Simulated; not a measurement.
# What a change does: single-point calculation on Ti

System: Ti (2 atoms in the cell).
Method of the first run: DFT PBEsol, scalar-relativistic, plane waves, PAW, PAW set soft_1, no spin polarisation.

The structure derives from an entry of the Crystallography Open Database. Text and figures count atoms from 1; the logs count them from 0 in places.

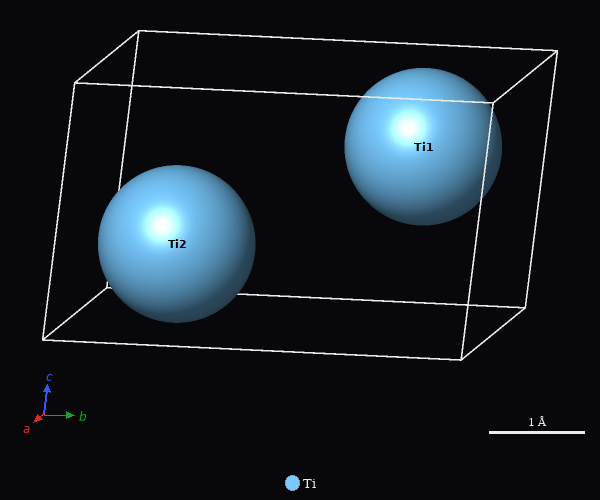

The structure as given in the input (spheres-only view of the cell of the calculation, set on other vectors, seen slightly off an axis; atoms are numbered from 1 in the order of the input).

## Input file, the first run
```yaml
crystal:
  lattice:
    - [2.8639354726, 0.0, 0.0]
    - [-1.4319677363, 2.4802408741, 0.0]
    - [0.0, 0.0, 4.5334257819]
  atoms:
    - { symbol: Ti, position: [0.2929911185, 0.6666666667, 0.25] }
    - { symbol: Ti, position: [0.7070088815, 0.3333333333, 0.75] }
basis:
  ecutwfc: 520.0
kpoints:
  mp_grid: { grid: [18, 18, 10] }
hamiltonian:
  xc: pbesol
  pseudopotentials: { kind: paw, paw: { folder: soft_1 } }
scf:
  occupations: { method: gaussian, width: 0.15 }
output:
  forces: true
  stress: true
  eigenvalues: true
```

Command:
```bash
dft run input.yaml --threads 1 --pin off --max-ram 2048MiB --backend cpu --events-out ev --progress --plain --runs-dir out
```

Hardware: 1 thread of Arm Neoverse N1, 98 GiB of memory available, shared host.

## Output, shortened to warnings, some set-up lines, iterations and results (the first run)
```
Warning: [file] the record states the generating functional pbe (its physics header spells it `PBE`), which answers neither for hamiltonian.xc's functional nor for the pbesol family's — results may be inconsistent (PPs are generated against a specific XC)
Basis set: ecut = 520 eV, 857 PW (Γ), exchange–correlation on 48×48×72 points (8 copies of the dense FFT grid, shifted against one another)
Symmetry: 4 space group operations
k-points: 984 of 3240
Initial density: superposition of atomic densities (chi_scale 0.1, normalization cell)
[...]
SCF iter   1: F=—  HF=-4948.195627 eV  |F-HF|=—  |Δ(HF+E_count)|=         —  Δρ=6.27e-2  dr2=1.28e0  ethr=3.10e-3  ⟨swp⟩=3.3  Hψ=60694  notcnv=0
SCF iter   2: F=—  HF=-4947.871614 eV  |F-HF|=—  |Δ(HF+E_count)|=   3.24e-1  Δρ=3.15e-2  dr2=3.42e-1  ethr=3.10e-3  ⟨swp⟩=2.5  Hψ=31724  notcnv=0  defer=5
SCF iter   3: F=—  HF=-4947.762564 eV  |F-HF|=—  |Δ(HF+E_count)|=   1.09e-1  Δρ=1.85e-3  dr2=5.03e-4  ethr=1.42e-3  ⟨swp⟩=2.6  Hψ=27209  notcnv=0  defer=5
SCF iter   4: F=—  HF=-4947.763140 eV  |F-HF|=—  |Δ(HF+E_count)|=   5.76e-4  Δρ=2.25e-4  dr2=1.06e-5  ethr=2.10e-6  ⟨swp⟩=2.6  Hψ=28958  notcnv=0  defer=5
SCF iter   5: F=—  HF=-4947.763163 eV  |F-HF|=—  |Δ(HF+E_count)|=   2.36e-5  Δρ=8.88e-5  dr2=1.68e-6  ethr=4.42e-8  ⟨swp⟩=2.2  Hψ=25554  notcnv=0  defer=5
SCF iter   6: F=-4947.763162 eV  HF=-4947.763162 eV  |F-HF|=4.86e-8  |Δ(HF+E_count)|=   7.16e-7  Δρ=1.67e-5  dr2=5.20e-8  ethr=4.17e-10  ⟨swp⟩=2.3  Hψ=59816  notcnv=0
SCF 1 converged in 6 iterations: F = -4947.763162 eV  dr2 = 5.20e-8
SCF converged after 6 iterations
Free energy (F): -4947.763162 eV
Harris-Foulkes:  -4947.763162 eV  (|F-HF|=4.86e-8)
Internal energy: -4947.736146 eV  (E = F + TS)
E sigma→0 (E₀):  -4947.749654 eV
Entropy (-TS):   -0.027017 eV (-13.508 meV/atom)
Fermi energy:    14.330358 eV
--- Per-component energies (eV) ---
  E_band       = -286.491551
  E_kinetic    = 566.044685
  E_local      = -1665.912303  (includes V_loc(G=0)·N_el)
  E_nonlocal   = 124.459710
  E_hartree    = 664.548759
  E_xc         = -231.576060
  E_vxc        = -291.410497  (∫ρ·V_xc dr)
  E_paw        = -2035.383155  (= ΣΔE_a)
  E_vpaw       = -348.767495  (= ΣTr[D̂ρ^β])
  E_aug_tail   = -0.000056  (compensation charges beyond the density's cutoff)
  E_ewald      = -2370.196493
  E_core_change = 0.278769  (= ΣΔE_core)
  E_smearing   = -0.027017  (= −TS)
  E_closure    = 0.000000  (closes the sum)
  Σ components = -4947.763162   (vs F -4947.763162, Δ=0.00e0)
--- Forces (eV/Å), atoms counted from 1 ---
  atom   1  Ti     0.26082520     0.00735791     0.00000000
  atom   2  Ti    -0.26082520    -0.00735791     0.00000000
  max |Σ_I F_I| component: 0.00e0 eV/Å
--- Stress (GPa, compression-positive) ---
        4.512902       2.937983      -0.000000
        2.937984       3.761529       0.000000
       -0.000000       0.000000       5.045925
  P = ⅓ Tr σ = 4.4401 GPa (44.401 kbar)
```

The input of the second run differs as follows (lines with − go, lines with + come):
```diff
-  mp_grid: { grid: [18, 18, 10] }
+  mp_grid: { grid: [6, 6, 3] }
-  xc: pbesol
+  xc: pbe
```

How does the second run compare with the first run?

The total energies belong to different methods, so their difference says nothing on which is more stable or more accurate. The pressure goes from 4.44 to 10.14 GPa. The functional changes from PBEsol to PBE. The number of SCF iterations is the same. The irreducible k-points go from 984 to 40. On the same kind of shared host the second run took about 0.048 times as long.

## Output, shortened to warnings, some set-up lines, iterations and results (the second run)
```
Basis set: ecut = 520 eV, 857 PW (Γ), exchange–correlation on 48×48×72 points (8 copies of the dense FFT grid, shifted against one another)
Symmetry: 4 space group operations
k-points: 40 of 108
Initial density: superposition of atomic densities (chi_scale 0.1, normalization cell)
[...]
SCF iter   1: F=—  HF=-4999.562899 eV  |F-HF|=—  |Δ(HF+E_count)|=         —  Δρ=5.79e-2  dr2=1.10e0  ethr=3.10e-3  ⟨swp⟩=3.4  Hψ=2499  notcnv=0
SCF iter   2: F=—  HF=-4999.297554 eV  |F-HF|=—  |Δ(HF+E_count)|=   2.65e-1  Δρ=3.00e-2  dr2=3.11e-1  ethr=3.10e-3  ⟨swp⟩=2.4  Hψ=1214  notcnv=0  defer=1
SCF iter   3: F=—  HF=-4999.206020 eV  |F-HF|=—  |Δ(HF+E_count)|=   9.15e-2  Δρ=1.81e-3  dr2=6.23e-4  ethr=1.30e-3  ⟨swp⟩=2.6  Hψ=1105  notcnv=0  defer=1
SCF iter   4: F=—  HF=-4999.206545 eV  |F-HF|=—  |Δ(HF+E_count)|=   5.25e-4  Δρ=2.75e-4  dr2=1.34e-5  ethr=2.59e-6  ⟨swp⟩=2.1  Hψ=990  notcnv=0  defer=1
SCF iter   5: F=—  HF=-4999.206559 eV  |F-HF|=—  |Δ(HF+E_count)|=   1.41e-5  Δρ=1.26e-4  dr2=3.17e-6  ethr=5.60e-8  ⟨swp⟩=2.0  Hψ=1046  notcnv=0  defer=1
SCF iter   6: F=-4999.206558 eV  HF=-4999.206558 eV  |F-HF|=1.94e-8  |Δ(HF+E_count)|=   1.42e-6  Δρ=1.22e-5  dr2=2.40e-8  ethr=4.17e-10  ⟨swp⟩=2.6  Hψ=2426  notcnv=0
SCF 1 converged in 6 iterations: F = -4999.206558 eV  dr2 = 2.40e-8
SCF converged after 6 iterations
Free energy (F): -4999.206558 eV
Harris-Foulkes:  -4999.206558 eV  (|F-HF|=1.94e-8)
Internal energy: -4999.165734 eV  (E = F + TS)
E sigma→0 (E₀):  -4999.186146 eV
Entropy (-TS):   -0.040823 eV (-20.412 meV/atom)
Fermi energy:    14.491633 eV
--- Per-component energies (eV) ---
  E_band       = -285.933819
  E_kinetic    = 566.670823
  E_local      = -1664.771211  (includes V_loc(G=0)·N_el)
  E_nonlocal   = 121.794940
  E_hartree    = 666.292299
  E_xc         = -233.678302
  E_vxc        = -292.757040  (∫ρ·V_xc dr)
  E_paw        = -2085.277732  (= ΣΔE_a)
  E_vpaw       = -349.453242  (= ΣTr[D̂ρ^β])
  E_aug_tail   = -0.000058  (compensation charges beyond the density's cutoff)
  E_ewald      = -2370.196493
  E_smearing   = -0.040823  (= −TS)
  E_closure    = 0.000000  (closes the sum)
  Σ components = -4999.206558   (vs F -4999.206558, Δ=0.00e0)
--- Forces (eV/Å), atoms counted from 1 ---
  atom   1  Ti     0.25602449     0.05555326     0.00000000
  atom   2  Ti    -0.25602449    -0.05555326     0.00000000
  max |Σ_I F_I| component: 0.00e0 eV/Å
--- Stress (GPa, compression-positive) ---
        9.743158       3.513886      -0.000000
        3.513887       9.279422      -0.000000
       -0.000000      -0.000000      11.392183
  P = ⅓ Tr σ = 10.1383 GPa (101.383 kbar)
```

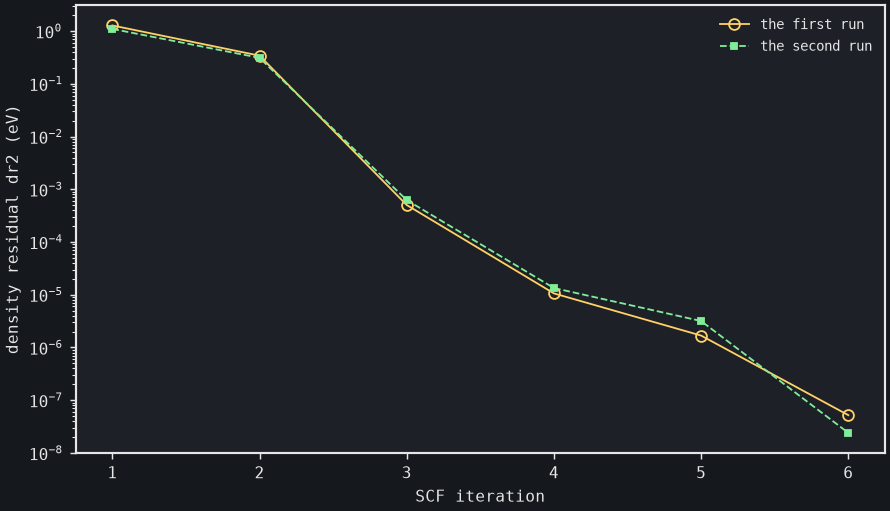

Convergence of the two runs: density residual dr2 against the SCF iteration. The first run takes 6 iterations in all, and the second run takes 6.

## The two runs side by side

| quantity | the first run | the second run |
| --- | --- | --- |
| outcome | converged | converged |
| free energy per atom (eV) | −2473.8816 | −2499.6033 |
| energy per atom, smearing taken to zero (eV) | −2473.8748 | −2499.5931 |
| gap on the mesh (eV) | 0.00 | 0.00 |
| pressure (GPa) | 4.44 | 10.14 |
| largest force (eV/Å) | 0.261 | 0.262 |
| SCF iterations | 6 | 6 |
| irreducible k-points | 984 | 40 |
| plane waves at Γ | 857 | 857 |
| wall time (shared host) | 56 s | 2.6 s |

For the first run: Warnings: the PAW datasets were made with another functional. For the second run: These settings are looser than, or depart from, a standard set-up, so the numbers are not reference values for this system.
